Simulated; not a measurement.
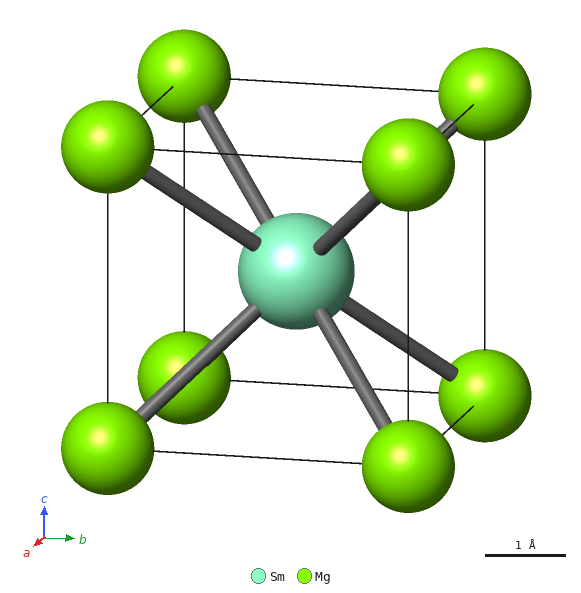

The figure gives a ball-and-stick picture of the atoms, viewed slightly off an axis. Atoms at the boundary of the conventional unit cell (the box) are drawn once for each face, edge or corner they touch.

**What ratio of elements does the structure have?**

SmMg. The cell holds 1 Sm, 1 Mg, counting shared atoms by their share.

**What lattice type does the structure have?**

Primitive cubic.

**State the space group and its number.**

Pm-3m (No. 221), with Sm on 1b and Mg on 1a.

**Which prototype does it follow?**

Caesium chloride (CsCl, B2) type.

**Describe the environment of the Sm atoms.**

Each Sm has eight Mg in a cubic arrangement at about 3.4 Å.

The initial geometry was a structure as deposited in the Crystallography Open Database. The cell was then strained or its atoms displaced on purpose. The program was used for an electronic-structure calculation on it.

Cost: the run behind this (2 atoms in its input) took 16 s of wall time on one thread (processor not recorded). The program was a development build.
